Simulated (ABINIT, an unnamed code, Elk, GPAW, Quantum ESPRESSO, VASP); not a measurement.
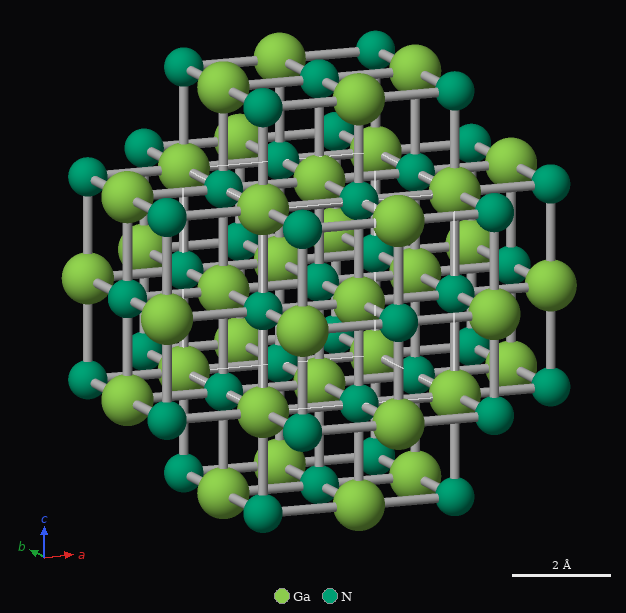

GaN, rock salt (NaCl type), space group Fm-3m (No. 225), a = 4.270 Å, b = 4.270 Å, c = 4.270 Å, α = 90.00°, β = 90.00°, γ = 90.00° (9.74 Å³/atom). View slightly off an axis, drawn as a ball-and-stick model. The lines enclose the conventional unit cell; boundary atoms appear with their images. Atoms outside the box are added where they are bonded to one inside. The cell is a structure listed in the Materials Project. Other forms of this composition are known.

The cell was scaled uniformly, at fixed shape and fractional positions, in seven programs or potential sets. Alike in all runs: functional PBE; k mesh 11 × 11 × 11 on the run's cell of 2 atoms; occupations fermi-dirac, width 0.05 eV; no spin polarisation; no spin-orbit coupling.

Energies from Quantum ESPRESSO (SSSP 1.3 efficiency):

```tsv
volume (Å³/atom)	E − E(lowest point) (meV/atom)
9.151	25.80
9.346	11.03
9.540	2.66
9.735	0.00
9.930	2.42
10.124	9.35
10.319	20.31
```

Question: Fit a third-order Birch-Murnaghan equation of state to these points.

Answer: V0 = 9.74 Å³/atom (a0 = 4.271 Å), B0 = 209 GPa and B0′ = 4.8. V0 lies 0.0 % above the volume of the cell as given.

The same fit in all programs:

| program | V0 (Å³/atom) | a0 (Å) | B0 (GPa) | B0′ |
| --- | --- | --- | --- | --- |
| Quantum ESPRESSO (SSSP 1.3 efficiency) | 9.74 | 4.271 | 209 | 4.8 |
| GPAW (PAW data 1.2.1) | 9.84 | 4.285 | 228 | 5.2 |
| unnamed code (unnamed-code PAW soft_1) | ? | ? | ? | ? |
| unnamed-code LAPW (all-electron) | 9.72 | 4.268 | 209 | 4.8 |
| VASP (PBE potentials, release 64 Ga_d, N) | 9.76 | 4.274 | 207 | 4.8 |
| Elk (all-electron) | 9.72 | 4.269 | 209 | 4.8 |
| ABINIT (JTH PAW PBE v2.0) | 9.74 | 4.272 | 209 | 4.9 |

Question: Estimate the row of the unnamed code (unnamed-code PAW soft_1).

Answer: V0 = 9.72 Å³/atom, a0 = 4.268 Å, B0 = 209 GPa and B0′ = 4.8. The other rows span 9.72 to 9.84 Å³/atom and 207 to 228 GPa.

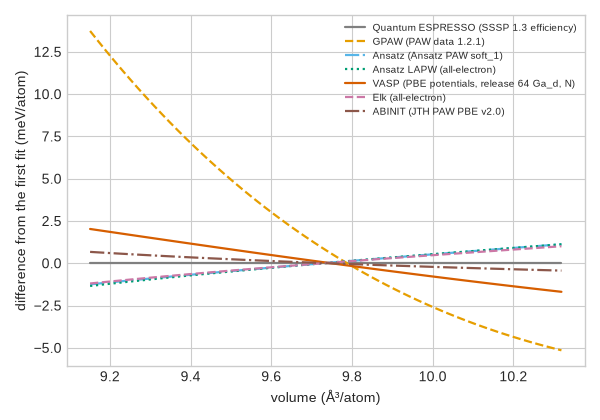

Each fitted curve, counted from its own minimum, less that of Quantum ESPRESSO (SSSP 1.3 efficiency). With one functional throughout, the spread comes from potentials, basis sets and numerical settings; B0′ is uncertain by a few tenths over so narrow a range.

Notes on single rows: GPAW (PAW data 1.2.1): the data sets keep Ga 3d, Li 1s and Be 1s frozen, and some such compounds lay over 1.5 % in volume off other programs.

Wall time of the runs with 2 atoms in the input: PBE equation of state in the unnamed code (2 runs), 7.1 to 37 s each on one thread. They ran on various Arm Neoverse and Intel Xeon processors. The times give a sense of scale. The hosts were shared, so the times are rough. The unnamed code was a development build. The version of Quantum ESPRESSO was 7.5.
